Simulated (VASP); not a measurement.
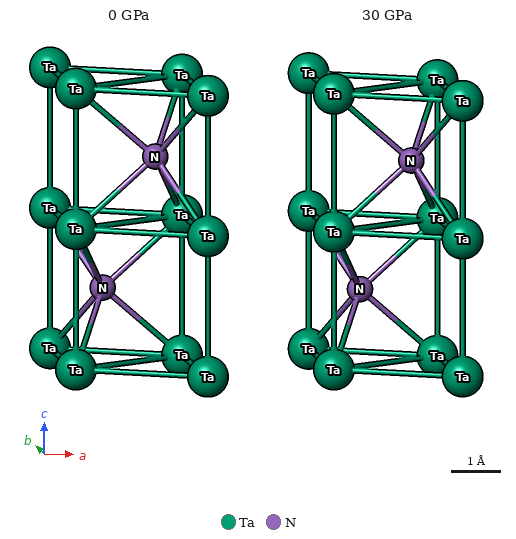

Crystalline TaN (set up in P6_3/mmc), relaxed (cell and atoms) at several target pressures. The picture shows the first and the last member. A ball-and-stick model of the cell of the calculation, seen slightly off an axis.

Computed with VASP 6.6.1: LDA, VASP PAW LDA potentials, recommended. Set-up: plane-wave cutoff 600 eV; k-point mesh 7 × 7 × 4; occupations fermi-dirac; smearing width 0.05 eV; no spin polarisation.

```tsv
pressure (GPa)	volume (Å³/atom)	a (Å)	c (Å)
0	10.437	2.873	5.839
2	10.382	2.868	5.830
5	10.302	2.860	5.818
10	10.177	2.847	5.799
20	?	?	?
30	9.739	2.802	5.730
```

Estimate the missing row from the others, and compare with the calculation.

Answer. Murnaghan's form V = V₀(1 + B′P/B₀)^(−1/B′), with V₀ = 10.437 Å³ from the row at zero pressure, fits the other rows with B₀ = 376 GPa and B′ = 4.02 (largest miss 0.001 Å³). At 20 GPa it gives 10.437 × (1 + 4.02 × 20/376)^(−1/4.02) = 9.946 Å³ per atom. The calculation gives 9.947 Å³/atom (a = 2.823 Å, c = 5.763 Å). The estimate is 0.001 Å³/atom too low. From the first member to the last: Ta–Ta 2.873 → 2.802 Å, Ta–Ta 2.919 → 2.865 Å, N–Ta 2.210 → 2.161 Å.

The whole series:

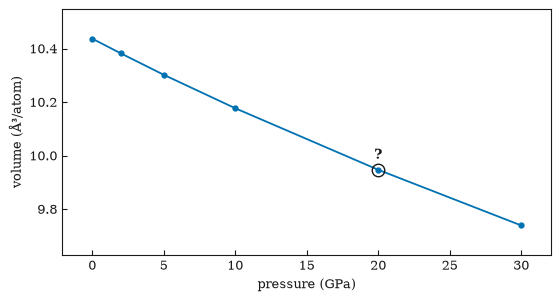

Timing: 6 timed runs behind this (LDA cell relaxation; inputs of 4 atoms) took 52 to 75 s of wall time each (median 64 s), on one MPI rank of Intel Xeon Platinum 8488C (Sapphire Rapids). Launch command: `mpirun -np 1 vasp_std > vasp.out`. The hosts were shared, so the times are rough.
